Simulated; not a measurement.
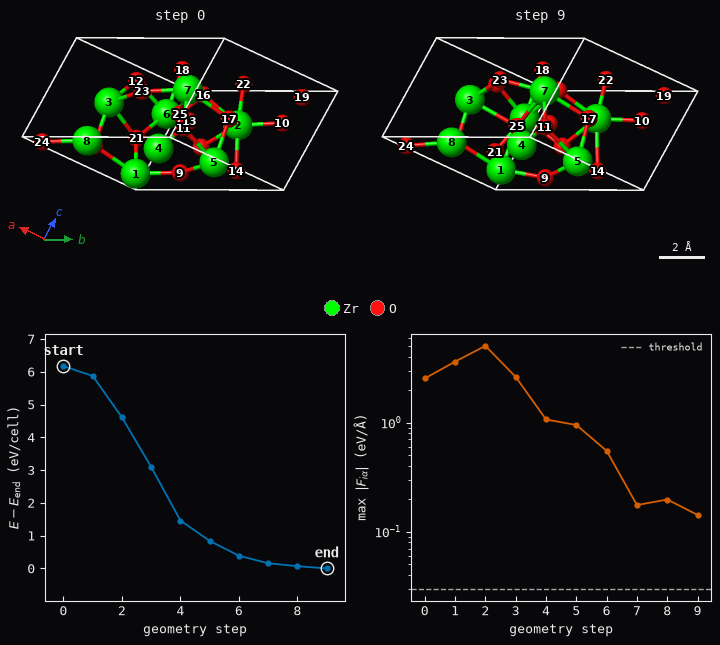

First and last geometry of a relaxation of a defect cell of composition Zr8O17 (cell charge −2), with the history of the run. The picture is a ball-and-stick view of the cell of the calculation (origin shifted), seen from a free direction.

Theory: DFT PBE, scalar-relativistic, plane waves, PAW; settings changed.

Input file:
```yaml
crystal:
  lattice:
    - [-4.2974406737, 0.0, -5.2917550988]
    - [5.1895663875, 5.242080104, -0.0119864078]
    - [5.1895663875, -5.242080104, -0.0119864078]
  atoms:
    - { symbol: Zr, position: [0.2088333458, 0.4461220496, 0.479238946] }
    - { symbol: Zr, position: [0.1953286379, 0.9455139527, 0.977123788] }
    - { symbol: Zr, position: [0.7042977287, 0.4805475166, 0.9344202036] }
    - { symbol: Zr, position: [0.7214543492, 1.0011281098, 0.4629746264] }
    - { symbol: Zr, position: [0.2916191779, 0.0150638831, 0.5517275347] }
    - { symbol: Zr, position: [0.2860544491, 0.5076408123, 0.0422056699] }
    - { symbol: Zr, position: [0.8017384646, 0.0581161005, 0.0153155335] }
    - { symbol: Zr, position: [0.7889481047, 0.5565689626, 0.5027304341] }
    - { symbol: O, position: [0.155315434, 0.6929860206, 0.5185358074] }
    - { symbol: O, position: [0.1526118737, 0.1963696249, 0.0230431497] }
    - { symbol: O, position: [0.6675050031, 0.0434075923, 0.6992536636] }
    - { symbol: O, position: [0.6510483907, 0.5321768147, 0.1839634194] }
    - { symbol: O, position: [0.979944587, 0.3952946583, 0.1314694901] }
    - { symbol: O, position: [0.9801513606, 0.8943337931, 0.6341273823] }
    - { symbol: O, position: [0.5214857479, 0.36443476, 0.5945000368] }
    - { symbol: O, position: [0.4958276414, 0.8897480272, 0.1246211552] }
    - { symbol: O, position: [0.4824536701, 0.1381484933, 0.8893539971] }
    - { symbol: O, position: [0.4811213771, 0.6390479374, 0.3874050011] }
    - { symbol: O, position: [0.0149874046, 0.1014577923, 0.3563407413] }
    - { symbol: O, position: [0.0114479251, 0.5996546847, 0.8548832281] }
    - { symbol: O, position: [0.316353447, 0.4247575329, 0.7780131062] }
    - { symbol: O, position: [0.3518107037, 0.9828782016, 0.3083418843] }
    - { symbol: O, position: [0.8535183365, 0.8048230046, 0.9677960643] }
    - { symbol: O, position: [0.8430173641, 0.3080309472, 0.4609560978] }
    - { symbol: O, position: [0.4695682053, 0.7754133081, 0.9449838752] }
  host:
    lattice:
      - [5.1895663875, 0.0, -0.0119864078]
      - [0.0, 5.242080104, 0.0]
      - [-0.8921257138, 0.0, 5.3037415067]
    atoms:
      - { symbol: Zr, position: [0.7242321903, 0.9562064286, 0.7899661605] }
      - { symbol: Zr, position: [0.7242321903, 0.5437935714, 0.2899661605] }
      - { symbol: Zr, position: [0.2757678097, 0.4562064286, 0.7100338395] }
      - { symbol: Zr, position: [0.2757678097, 0.0437935714, 0.2100338395] }
      - { symbol: O, position: [0.0649840482, 0.1736495589, 0.850001816] }
      - { symbol: O, position: [0.0649840482, 0.3263504411, 0.350001816] }
      - { symbol: O, position: [0.5490158773, 0.256754015, 0.0244693241] }
      - { symbol: O, position: [0.4509841227, 0.756754015, 0.4755306759] }
      - { symbol: O, position: [0.5490158773, 0.243245985, 0.5244693241] }
      - { symbol: O, position: [0.4509841227, 0.743245985, 0.9755306759] }
      - { symbol: O, position: [0.9350159518, 0.6736495589, 0.649998184] }
      - { symbol: O, position: [0.9350159518, 0.8263504411, 0.149998184] }
total_charge: -2
basis:
  ecutwfc: 420
  xc_grid: 2
kpoints:
  mp_grid: { grid: [2, 2, 2], shift: [0.5, 0.5, 0.5] }
hamiltonian:
  xc: pbe
scf:
  occupations: { method: gaussian, width: 0.02 }
  mixing: { algorithm: anderson, beta: 0.001, ndim: 1 }
  max_iter: 100
output:
  forces: true
  eigenvalues: true
relax:
  adjacent_minimum: "off"
  f_tol: 0.03
  max_steps: 40
```

Command:
```bash
dft run input.yaml --threads 8 --pin off --max-ram 16384MiB --backend cpu --events-out ev --progress --plain --runs-dir out
```

Q: Read the history and describe the run.

A: The run was cut off at its time limit before the relaxation converged, so the last structure is only a point on the way. The input was poor on purpose: mixing far too weak. The atom that moves furthest is O25 (1.23 Å along [0 −1 −1]). Largest moves by element: O 1.23 Å, Zr 0.31 Å. The lattice vectors keep their values. Near-neighbour distances that change, for instance: Zr1–O25 3.387 → 2.084 Å, O16–O25 1.461 → 2.607 Å, Zr4–O21 3.453 → 2.324 Å, Zr3–O21 2.196 → 3.066 Å. New near contacts form: Zr1–O25 (3.39 → 2.08 Å), Zr3–O25 (3.24 → 2.45 Å), Zr4–O21 (3.45 → 2.32 Å). Near contacts open: Zr3–O21 (2.20 → 3.07 Å). Bond angles that change, for instance: Zr6–O25–Zr7 148.4° → 109.9°, Zr1–O21–Zr6 141.0° → 113.8°, Zr3–O23–Zr7 144.4° → 128.4°. Over 9 geometry steps the energy falls by 6.172 eV per cell of the calculation. Largest force component: 2.5 eV/Å at the start, 0.14 eV/Å at the end. Cost: 4.4 min on 8 threads of Arm Neoverse V1, on a shared host, peak memory 1.3 GiB.

Limits of the set-up: the periodic images lie only 6.8 Å apart, so the values are limited by the cell's size; the cell is charged, on a uniform background, and energies carry no finite-size correction.
